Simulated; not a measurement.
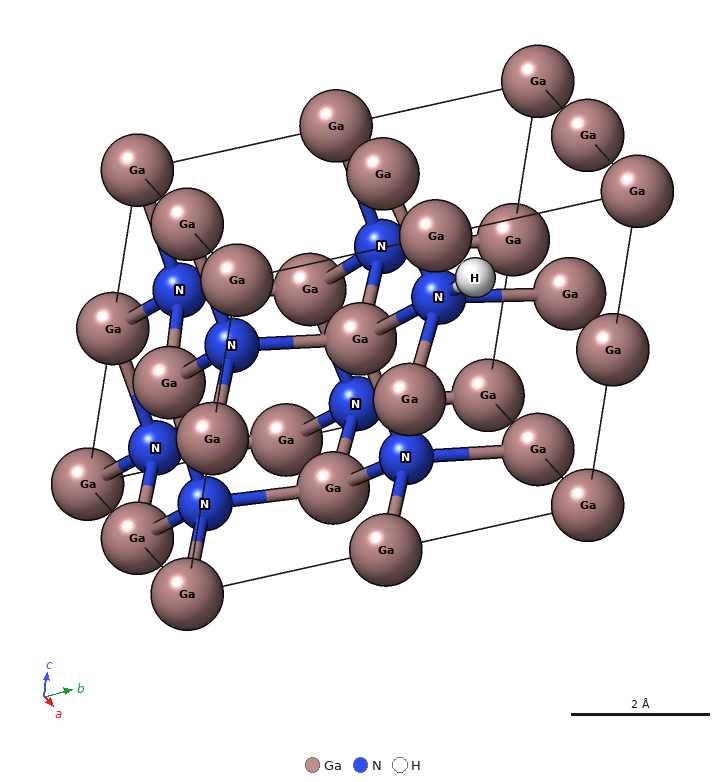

The starting structure (ball-and-stick view of the cell of the calculation, seen slightly off an axis). An atom can appear more than once, as a periodic image.

**Nudged elastic band, with input and output: Ga8HN8 (charge +1) (part 1 of 3)**

The run: nudged elastic band of Ga8HN8 (defect cell, 17 atoms in the cell, total charge +1). Method and program: DFT PBE, scalar-relativistic, plane waves, PAW, no spin polarisation.

The structure derives from a Materials Project entry. It belongs to a series of runs on one base structure; here: climbing-image band for the jump of H by 1.15 A.

### The program's output
```
Warning: neb: disabling space-group detection — the band's intermediate images generally break the endpoint symmetry, so no spatial operation reduces the k-mesh or symmetrises the density, except that a semilocal band can use its path's symmetry ahead of convergence; time reversal is kept, so that k and −k are solved as one point where they differ and the mesh holds both, and exact exchange and, on two spinor components, a DFT+U term hold to it where the run has them: on two components no moment then forms, and a state that bears one, which a typed moment (crystal.atoms[].spin; refused beside efield: under a hybrid functional) reaches, can lie lower, under hf by electronvolts; crystal.symmetry.detect: false (a key that needs symmetry detection or time reversal refuses this as the deck is read) with time_reversal: false beside it drops time reversal too
Engine: dft, aarch64-unknown-linux-gnu
Pseudopotentials: kind: paw
Pseudopotential: Ga, paw, valence charge 13, recommended cutoff 420 eV (normal), Ga.paw
Pseudopotential: N, paw, valence charge 5, recommended cutoff 420 eV (normal), N.paw
Pseudopotential: H, paw, valence charge 1, recommended cutoff 420 eV (normal), H.paw
Functional definition: PBE
  parameter kappa = 0.804
  parameter beta = 0.06672455060314922
  exchange = pbe_x(kappa = kappa, mu = beta*pi^2/3)
  correlation = pbe_c(beta = beta)
parallel-image band execution: 3 concurrent image workers
NEB image 0
Crystal: 17 atoms, lattice volume = 188.204 Å³
Basis set: ecut = 420 eV, 3695 PW (Γ), exchange–correlation on 90×90×90 points (8 copies of the dense FFT grid, shifted against one another)
Bands: 89, of which v1, the nominal top of the filled ones, is band 72 counted from 1 (71 counted from 0)
Symmetry: 1 space group operations
k-points: 14 of 27 (time reversal used)
Non-local potential: Ga, projectors of the file, l = 0: 2, l = 1: 2, l = 2: 3, l = 3: 1
Non-local potential: N, projectors of the file, l = 0: 2, l = 1: 2, l = 2: 1
Non-local potential: H, projectors of the file, l = 0: 2, l = 1: 1
PAW form: soft (Blöchl's): semilocal exchange-correlation on the pseudo side does not see the compensation charge
PAW one-centre angular grid: Ga, 590 points (default); XC on 64 Gauss nodes
PAW one-centre angular grid: N, 110 points (default); XC on 64 Gauss nodes
PAW one-centre angular grid: H, 110 points (default); XC on 64 Gauss nodes
Initial density: superposition of atomic densities (neutral atoms scaled as one to the charged cell's electrons: chi_scale 0, normalization atom), corrected by the library's trained network
Initial wavefunctions: pseudopotential atomic-orbital guess
Functional: x = pbe(κ = 0.804, μ = 0.2195149727645171), c = pbe(β = 0.06672455060314922)
SCF iter   1: F=—  HF=-33368.953237 eV  |F-HF|=—  |Δ(HF+E_count)|=         —  Δρ=3.09e-2  dr2=1.00e0  ethr=1.77e-3  ⟨swp⟩=6.2  Hψ=4360  notcnv=0  defer=39
preconditioner: auto → Resta (q_TF=auto, 2.609 Å⁻¹)  ε∞=4.6  [insulator: Δε(μ)=1.624 eV  Ē_g=17.057 eV  σ=0.020 eV  W_gap=1.00  n_scr=58 (ndim 8)  ℏωp=32.5 eV  f_vac=0.002  D(μ)=0.00/eV (n_scr^D=0)  ε∞_Penn≈4.6]
SCF iter   2: F=—  HF=-33368.560909 eV  |F-HF|=—  |Δ(HF+E_count)|=   3.92e-1  Δρ=1.00e-2  dr2=1.42e-1  ethr=6.98e-4  ⟨swp⟩=2.0  Hψ=2448  notcnv=0  defer=128
SCF iter   3: F=—  HF=-33368.479959 eV  |F-HF|=—  |Δ(HF+E_count)|=   8.09e-2  Δρ=4.57e-3  dr2=3.99e-2  ethr=9.88e-5  ⟨swp⟩=2.0  Hψ=2189  notcnv=0  defer=128
SCF iter   4: F=—  HF=-33368.470676 eV  |F-HF|=—  |Δ(HF+E_count)|=   9.28e-3  Δρ=1.49e-3  dr2=2.84e-3  ethr=2.77e-5  ⟨swp⟩=2.0  Hψ=2160  notcnv=0  defer=128
SCF iter   5: F=—  HF=-33368.473839 eV  |F-HF|=—  |Δ(HF+E_count)|=   3.16e-3  Δρ=7.07e-4  dr2=7.21e-4  ethr=1.97e-6  ⟨swp⟩=2.0  Hψ=2236  notcnv=0  defer=128
SCF iter   6: F=—  HF=-33368.473726 eV  |F-HF|=—  |Δ(HF+E_count)|=   1.13e-4  Δρ=1.25e-4  dr2=3.33e-5  ethr=5.01e-7  ⟨swp⟩=2.0  Hψ=2040  notcnv=0  defer=128
SCF iter   7: F=—  HF=-33368.473831 eV  |F-HF|=—  |Δ(HF+E_count)|=   1.05e-4  Δρ=8.01e-5  dr2=1.13e-5  ethr=2.31e-8  ⟨swp⟩=2.0  Hψ=2198  notcnv=0  defer=128
SCF iter   8: F=—  HF=-33368.473831 eV  |F-HF|=—  |Δ(HF+E_count)|=   3.65e-7  Δρ=1.69e-5  dr2=3.17e-7  ethr=7.87e-9  ⟨swp⟩=2.0  Hψ=2126  notcnv=0  defer=128
SCF iter   9: F=-33368.473831 eV  HF=-33368.473831 eV  |F-HF|=7.81e-9  |Δ(HF+E_count)|=   2.05e-7  Δρ=5.32e-6  dr2=4.72e-8  ethr=6.94e-11  ⟨swp⟩=4.9  Hψ=4374  notcnv=0
SCF 1 converged in 9 iterations: F = -33368.473831 eV  dr2 = 4.72e-8
  greatest PAW one-centre occupation: 0.995 electrons in one spin orbital (limit 2), on the Ga atom at site 2 (counted from 0), in its partial waves of l = 2
NSCF: frozen V_eff on 14 k-points
NEB image 4
SCF iter   1: F=—  HF=-33368.953345 eV  |F-HF|=—  |Δ(HF+E_count)|=         —  Δρ=3.09e-2  dr2=1.00e0  ethr=1.77e-3  ⟨swp⟩=6.2  Hψ=4368  notcnv=0  defer=41
SCF iter   2: F=—  HF=-33368.560900 eV  |F-HF|=—  |Δ(HF+E_count)|=   3.92e-1  Δρ=1.00e-2  dr2=1.42e-1  ethr=6.98e-4  ⟨swp⟩=2.0  Hψ=2448  notcnv=0  defer=128
SCF iter   3: F=—  HF=-33368.479984 eV  |F-HF|=—  |Δ(HF+E_count)|=   8.09e-2  Δρ=4.57e-3  dr2=3.99e-2  ethr=9.88e-5  ⟨swp⟩=2.0  Hψ=2189  notcnv=0  defer=128
SCF iter   4: F=—  HF=-33368.470679 eV  |F-HF|=—  |Δ(HF+E_count)|=   9.31e-3  Δρ=1.48e-3  dr2=2.85e-3  ethr=2.77e-5  ⟨swp⟩=2.0  Hψ=2160  notcnv=0  defer=128
SCF iter   5: F=—  HF=-33368.473852 eV  |F-HF|=—  |Δ(HF+E_count)|=   3.17e-3  Δρ=7.40e-4  dr2=7.93e-4  ethr=1.98e-6  ⟨swp⟩=2.0  Hψ=2236  notcnv=0  defer=128
SCF iter   6: F=—  HF=-33368.473727 eV  |F-HF|=—  |Δ(HF+E_count)|=   1.25e-4  Δρ=1.26e-4  dr2=3.36e-5  ethr=5.50e-7  ⟨swp⟩=2.0  Hψ=2040  notcnv=0  defer=128
SCF iter   7: F=—  HF=-33368.473831 eV  |F-HF|=—  |Δ(HF+E_count)|=   1.05e-4  Δρ=8.13e-5  dr2=1.17e-5  ethr=2.33e-8  ⟨swp⟩=2.0  Hψ=2198  notcnv=0  defer=128
SCF iter   8: F=—  HF=-33368.473831 eV  |F-HF|=—  |Δ(HF+E_count)|=   4.03e-7  Δρ=1.71e-5  dr2=3.42e-7  ethr=8.10e-9  ⟨swp⟩=2.0  Hψ=2126  notcnv=0  defer=128
SCF iter   9: F=-33368.473831 eV  HF=-33368.473831 eV  |F-HF|=1.78e-9  |Δ(HF+E_count)|=   2.01e-7  Δρ=5.08e-6  dr2=4.52e-8  ethr=6.94e-11  ⟨swp⟩=5.0  Hψ=4523  notcnv=0
SCF 2 converged in 9 iterations: F = -33368.473831 eV  dr2 = 4.52e-8
NSCF: frozen V_eff on 14 k-points
NEB end point (image 0): max|allowed force component| = 2.565e-3 eV/Å (the criterion of neb.relax_end_points is 1.000e-2)
NEB end point (image 4): max|allowed force component| = 2.569e-3 eV/Å (the criterion of neb.relax_end_points is 1.000e-2)
NEB image 1
SCF iter   1: F=—  HF=-33368.213006 eV  |F-HF|=—  |Δ(HF+E_count)|=         —  Δρ=3.11e-2  dr2=1.09e0  ethr=1.77e-3  ⟨swp⟩=6.3  Hψ=4350  notcnv=0  defer=25
preconditioner: auto → Resta (q_TF=auto, 2.609 Å⁻¹)  ε∞=4.7  [insulator: Δε(μ)=1.423 eV  Ē_g=16.923 eV  σ=0.020 eV  W_gap=1.00  n_scr=58 (ndim 8)  ℏωp=32.5 eV  f_vac=0.002  D(μ)=0.00/eV (n_scr^D=0)  ε∞_Penn≈4.7]
SCF iter   2: F=—  HF=-33367.800478 eV  |F-HF|=—  |Δ(HF+E_count)|=   4.13e-1  Δρ=1.03e-2  dr2=1.84e-1  ethr=7.59e-4  ⟨swp⟩=2.0  Hψ=2449  notcnv=0  defer=127
SCF iter   3: F=—  HF=-33367.708973 eV  |F-HF|=—  |Δ(HF+E_count)|=   9.15e-2  Δρ=4.65e-3  dr2=4.87e-2  ethr=1.28e-4  ⟨swp⟩=2.0  Hψ=2126  notcnv=0  defer=127
SCF iter   4: F=—  HF=-33367.696490 eV  |F-HF|=—  |Δ(HF+E_count)|=   1.25e-2  Δρ=1.74e-3  dr2=5.05e-3  ethr=3.38e-5  ⟨swp⟩=2.6  Hψ=2165  notcnv=0  defer=127
SCF iter   5: F=—  HF=-33367.697905 eV  |F-HF|=—  |Δ(HF+E_count)|=   1.41e-3  Δρ=2.27e-4  dr2=1.71e-4  ethr=3.51e-6  ⟨swp⟩=2.1  Hψ=2260  notcnv=0  defer=127
SCF iter   6: F=—  HF=-33367.697942 eV  |F-HF|=—  |Δ(HF+E_count)|=   3.73e-5  Δρ=1.06e-4  dr2=2.39e-5  ethr=1.19e-7  ⟨swp⟩=2.0  Hψ=2250  notcnv=0  defer=127
SCF iter   7: F=—  HF=-33367.698003 eV  |F-HF|=—  |Δ(HF+E_count)|=   6.13e-5  Δρ=5.78e-5  dr2=4.91e-6  ethr=1.66e-8  ⟨swp⟩=2.0  Hψ=2180  notcnv=0  defer=127
SCF iter   8: F=—  HF=-33367.697999 eV  |F-HF|=—  |Δ(HF+E_count)|=   4.10e-6  Δρ=1.42e-5  dr2=4.46e-7  ethr=3.41e-9  ⟨swp⟩=2.0  Hψ=2121  notcnv=0  defer=127
SCF iter   9: F=-33367.697999 eV  HF=-33367.697999 eV  |F-HF|=5.46e-9  |Δ(HF+E_count)|=   1.00e-7  Δρ=3.19e-6  dr2=2.30e-8  ethr=6.94e-11  ⟨swp⟩=4.0  Hψ=4325  notcnv=0
SCF 3 converged in 9 iterations: F = -33367.697999 eV  dr2 = 2.30e-8
  greatest PAW one-centre occupation: 0.995 electrons in one spin orbital (limit 2), on the Ga atom at site 6 (counted from 0), in its partial waves of l = 2
NEB image 2
SCF iter   1: F=—  HF=-33367.709645 eV  |F-HF|=—  |Δ(HF+E_count)|=         —  Δρ=3.21e-2  dr2=1.32e0  ethr=1.77e-3  ⟨swp⟩=6.2  Hψ=4345  notcnv=0  defer=14
preconditioner: auto → Resta (q_TF=auto, 2.609 Å⁻¹)  ε∞=4.7  [insulator: Δε(μ)=1.262 eV  Ē_g=16.876 eV  σ=0.020 eV  W_gap=1.00  n_scr=58 (ndim 8)  ℏωp=32.5 eV  f_vac=0.002  D(μ)=0.00/eV (n_scr^D=0)  ε∞_Penn≈4.7]
SCF iter   2: F=—  HF=-33367.246852 eV  |F-HF|=—  |Δ(HF+E_count)|=   4.63e-1  Δρ=1.13e-2  dr2=2.73e-1  ethr=9.16e-4  ⟨swp⟩=2.0  Hψ=2439  notcnv=0  defer=137
SCF iter   3: F=—  HF=-33367.129656 eV  |F-HF|=—  |Δ(HF+E_count)|=   1.17e-1  Δρ=5.06e-3  dr2=6.79e-2  ethr=1.90e-4  ⟨swp⟩=2.2  Hψ=2109  notcnv=0  defer=137
SCF iter   4: F=—  HF=-33367.109637 eV  |F-HF|=—  |Δ(HF+E_count)|=   2.00e-2  Δρ=2.07e-3  dr2=8.14e-3  ethr=4.72e-5  ⟨swp⟩=3.0  Hψ=2218  notcnv=0  defer=137
SCF iter   5: F=—  HF=-33367.109363 eV  |F-HF|=—  |Δ(HF+E_count)|=   2.74e-4  Δρ=2.74e-4  dr2=2.44e-4  ethr=5.65e-6  ⟨swp⟩=2.5  Hψ=2409  notcnv=0  defer=137
SCF iter   6: F=—  HF=-33367.109424 eV  |F-HF|=—  |Δ(HF+E_count)|=   6.11e-5  Δρ=1.13e-4  dr2=3.41e-5  ethr=1.70e-7  ⟨swp⟩=2.0  Hψ=2128  notcnv=0  defer=137
SCF iter   7: F=—  HF=-33367.109504 eV  |F-HF|=—  |Δ(HF+E_count)|=   7.96e-5  Δρ=8.46e-5  dr2=8.68e-6  ethr=2.37e-8  ⟨swp⟩=2.0  Hψ=2129  notcnv=0  defer=137
SCF iter   8: F=—  HF=-33367.109493 eV  |F-HF|=—  |Δ(HF+E_count)|=   1.04e-5  Δρ=1.87e-5  dr2=7.02e-7  ethr=6.03e-9  ⟨swp⟩=2.0  Hψ=2116  notcnv=0  defer=137
SCF iter   9: F=-33367.109494 eV  HF=-33367.109493 eV  |F-HF|=1.12e-8  |Δ(HF+E_count)|=   3.26e-7  Δρ=3.84e-6  dr2=2.81e-8  ethr=6.94e-11  ⟨swp⟩=4.0  Hψ=4326  notcnv=0
SCF 4 converged in 9 iterations: F = -33367.109494 eV  dr2 = 2.81e-8
NEB image 3
SCF iter   1: F=—  HF=-33368.213339 eV  |F-HF|=—  |Δ(HF+E_count)|=         —  Δρ=3.11e-2  dr2=1.09e0  ethr=1.77e-3  ⟨swp⟩=6.4  Hψ=4347  notcnv=0  defer=26
SCF iter   2: F=—  HF=-33367.800805 eV  |F-HF|=—  |Δ(HF+E_count)|=   4.13e-1  Δρ=1.03e-2  dr2=1.84e-1  ethr=7.59e-4  ⟨swp⟩=2.0  Hψ=2449  notcnv=0  defer=127
SCF iter   3: F=—  HF=-33367.709311 eV  |F-HF|=—  |Δ(HF+E_count)|=   9.15e-2  Δρ=4.64e-3  dr2=4.87e-2  ethr=1.28e-4  ⟨swp⟩=2.0  Hψ=2126  notcnv=0  defer=127
SCF iter   4: F=—  HF=-33367.696834 eV  |F-HF|=—  |Δ(HF+E_count)|=   1.25e-2  Δρ=1.74e-3  dr2=5.05e-3  ethr=3.38e-5  ⟨swp⟩=2.6  Hψ=2165  notcnv=0  defer=127
SCF iter   5: F=—  HF=-33367.698248 eV  |F-HF|=—  |Δ(HF+E_count)|=   1.41e-3  Δρ=2.27e-4  dr2=1.71e-4  ethr=3.51e-6  ⟨swp⟩=2.1  Hψ=2260  notcnv=0  defer=127
SCF iter   6: F=—  HF=-33367.698281 eV  |F-HF|=—  |Δ(HF+E_count)|=   3.34e-5  Δρ=1.06e-4  dr2=2.39e-5  ethr=1.19e-7  ⟨swp⟩=2.0  Hψ=2250  notcnv=0  defer=127
SCF iter   7: F=—  HF=-33367.698346 eV  |F-HF|=—  |Δ(HF+E_count)|=   6.46e-5  Δρ=5.79e-5  dr2=4.92e-6  ethr=1.66e-8  ⟨swp⟩=2.0  Hψ=2180  notcnv=0  defer=127
SCF iter   8: F=—  HF=-33367.698342 eV  |F-HF|=—  |Δ(HF+E_count)|=   4.10e-6  Δρ=1.42e-5  dr2=4.46e-7  ethr=3.41e-9  ⟨swp⟩=2.0  Hψ=2121  notcnv=0  defer=127
SCF iter   9: F=-33367.698342 eV  HF=-33367.698342 eV  |F-HF|=5.44e-9  |Δ(HF+E_count)|=   1.00e-7  Δρ=3.19e-6  dr2=2.30e-8  ethr=6.94e-11  ⟨swp⟩=4.0  Hψ=4325  notcnv=0
SCF 5 converged in 9 iterations: F = -33367.698342 eV  dr2 = 2.30e-8
NEB iter   1: max|band force component| = 1.469e0 eV/Å  barrier→ = 1.3643 eV  barrier← = 1.3643 eV  Δτ_max = 0.1995 Å  (45 SCF iters)
NEB image 1
Initial density: handed on by an earlier stage of this run
Initial wavefunctions: those handed on with the density
iter 1 solved again at ethr=4.78e-5 eV; its pass at ethr=3.10e-3 eV (dr2=6.88e-2 eV) is discarded
SCF iter   1: F=—  HF=-33368.086551 eV  |F-HF|=—  |Δ(HF+E_count)|=         —  Δρ=9.46e-3  dr2=6.93e-2  ethr=4.78e-5  ⟨swp⟩=3.1  Hψ=5558  notcnv=0
preconditioner: auto → Resta (q_TF=auto, 2.609 Å⁻¹)  ε∞=4.9  [insulator: Δε(μ)=1.378 eV  Ē_g=16.345 eV  σ=0.020 eV  W_gap=1.00  n_scr=58 (ndim 8)  ℏωp=32.5 eV  f_vac=0.003  D(μ)=0.00/eV (n_scr^D=0)  ε∞_Penn≈4.9]
SCF iter   2: F=—  HF=-33368.072263 eV  |F-HF|=—  |Δ(HF+E_count)|=   1.43e-2  Δρ=4.72e-3  dr2=1.81e-2  ethr=4.78e-5  ⟨swp⟩=2.1  Hψ=1509  notcnv=0
SCF iter   3: F=—  HF=-33368.069269 eV  |F-HF|=—  |Δ(HF+E_count)|=   2.99e-3  Δρ=4.86e-4  dr2=5.30e-4  ethr=1.26e-5  ⟨swp⟩=2.3  Hψ=2496  notcnv=0
SCF iter   4: F=—  HF=-33368.069324 eV  |F-HF|=—  |Δ(HF+E_count)|=   5.50e-5  Δρ=2.41e-4  dr2=7.57e-5  ethr=3.68e-7  ⟨swp⟩=2.0  Hψ=2254  notcnv=0
SCF iter   5: F=—  HF=-33368.069337 eV  |F-HF|=—  |Δ(HF+E_count)|=   1.33e-5  Δρ=6.87e-5  dr2=1.67e-5  ethr=5.26e-8  ⟨swp⟩=2.0  Hψ=2253  notcnv=0
SCF iter   6: F=—  HF=-33368.069328 eV  |F-HF|=—  |Δ(HF+E_count)|=   8.91e-6  Δρ=2.43e-5  dr2=2.72e-6  ethr=1.16e-8  ⟨swp⟩=2.0  Hψ=2183  notcnv=0
SCF iter   7: F=—  HF=-33368.069328 eV  |F-HF|=—  |Δ(HF+E_count)|=   2.40e-8  Δρ=5.69e-6  dr2=1.15e-7  ethr=1.89e-9  ⟨swp⟩=2.1  Hψ=2246  notcnv=0
SCF iter   8: F=-33368.069328 eV  HF=-33368.069328 eV  |F-HF|=6.13e-8  |Δ(HF+E_count)|=   2.12e-8  Δρ=4.06e-6  dr2=2.02e-8  ethr=6.94e-11  ⟨swp⟩=4.0  Hψ=4321  notcnv=0
SCF 6 converged in 8 iterations: F = -33368.069328 eV  dr2 = 2.02e-8
NEB image 2
iter 1 solved again at ethr=6.05e-5 eV; its pass at ethr=3.10e-3 eV (dr2=8.71e-2 eV) is discarded
```

Time and hardware: a run of the PBE path search behind this (17 atoms in its input) took 1.8 min (wall time) on 4 threads of Intel Xeon 6975P-C (Granite Rapids), with a peak memory of 1.4 GiB. Command: `dft run input.yaml --threads 4 --pin off --max-ram 8192MiB --backend cpu --events-out ev --progress --plain --runs-dir out`. The host was shared with other jobs. The program was a development build.
